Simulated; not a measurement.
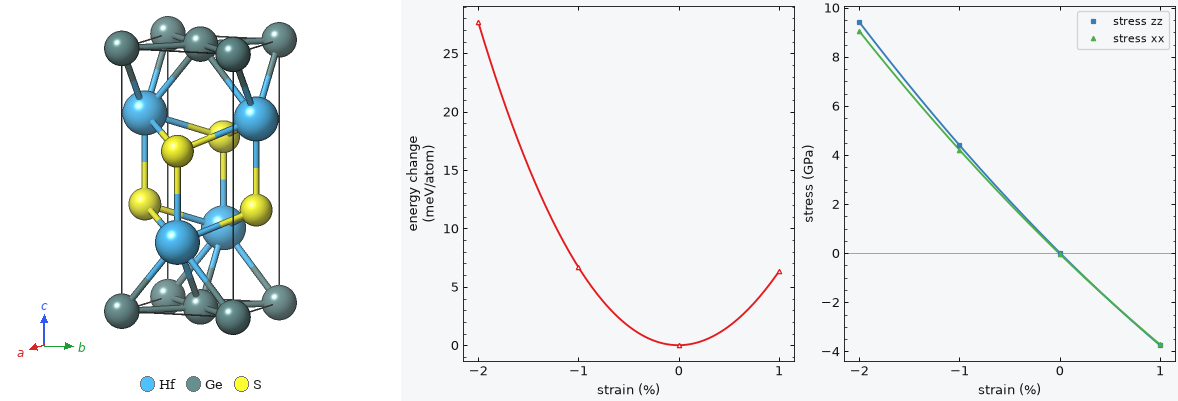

Plotted: energy change, stress zz and stress xx against strain for HfGeS, space group P4/nmm (No. 129). The cell is drawn beside the plot.

Cell as given: a = 3.618 Å, b = 3.618 Å, c = 7.963 Å, α = 90.00°, β = 90.00°, γ = 90.00°; 6 atoms.

Calculation: energy, stress and cell of a relaxed crystal along a series of strains, atoms and what the cell freedom names relaxed within the symmetry; stress is positive in compression; plane waves with PAW datasets, Γ-centred k mesh; energies extrapolated to zero smearing. Level: r2SCAN, no spin polarisation.

- wave cutoff: 500 eV
- k mesh: 10×10×6
- occupations: Gaussian
- smearing width: 0.1 eV
- strain kind: isotropic
- cell freedom: cell held, all vectors scaled

The stress yy equals the stress xx.

Question: Is the given structure stable along this path?

Answer: Yes: the energy rises on both sides of the starting structure, which is therefore a minimum along this path.

Question: What does the stress zz do across the range?

Answer: It falls from 9.42 GPa at strain −2 % to −3.75 GPa at 1 %, and changes sign near 0 %.

Question: What does the stress xx do across the range?

Answer: It falls from 9.05 GPa at strain −2 % to −3.72 GPa at 1 %, and changes sign near 0 %.

Wall-clock times with 6 atoms in the input: r2SCAN single point, 74 s on one thread of Arm Neoverse V1; r2SCAN relaxation (3 runs), 3.3 to 5.9 min each on one thread of Intel Xeon Platinum 8259CL (Skylake/Cascade Lake). The times give a sense of scale, and aren't a controlled comparison. The hosts were shared, so the times are rough. The program was a development build.
